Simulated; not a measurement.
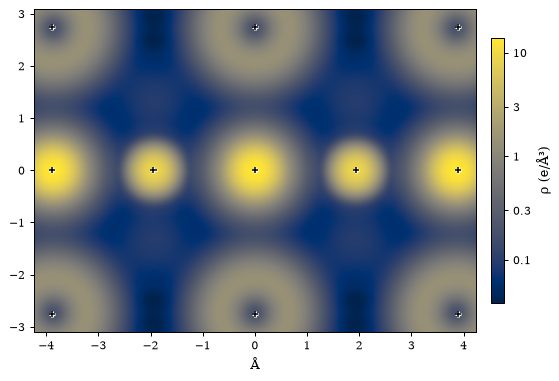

The valence pseudo-density on a plane through atoms (crosses mark nuclei in the plane).

Theory: Kohn-Sham DFT of a periodic cell, LDA, built-in PAW.

Candidates:
A. Pd, a = 3.17 Å, b = 3.17 Å, c = 3.17 Å, α = 90.00°, β = 90.00°, γ = 90.00°. Space group Im-3m; a cell that goes back to a database of computed crystals (as listed there, or changed since), not necessarily the ambient phase; computed pressure about −18 GPa in this cell.
B. BaLiF3, a = 3.89 Å, b = 3.89 Å, c = 3.89 Å, α = 90.00°, β = 90.00°, γ = 90.00°. Space group Pm-3m; a cell that goes back to a database of computed crystals (as listed there, or changed since), not necessarily the ambient phase.

Which candidate gave the map?

Candidate B: BaLiF3 on the (101) plane of the conventional cell, which holds Ba, F and Li. Li–F (1.94 Å): ρ is about 0.32 e/Å³ halfway. Ba–F (2.75 Å): ρ is about 0.21 e/Å³ halfway, with its minimum of 0.18 e/Å³ about 1.5 Å from Ba.

Wall time of the runs: LDA single point, 3.7 s; LDA cell relaxation (5 atoms), 28 s. They ran on 2 threads of Intel Xeon at 2.5 GHz (Skylake/Cascade Lake). Each time covers all that its run computed. The hosts were shared with other jobs. The program was a development build.
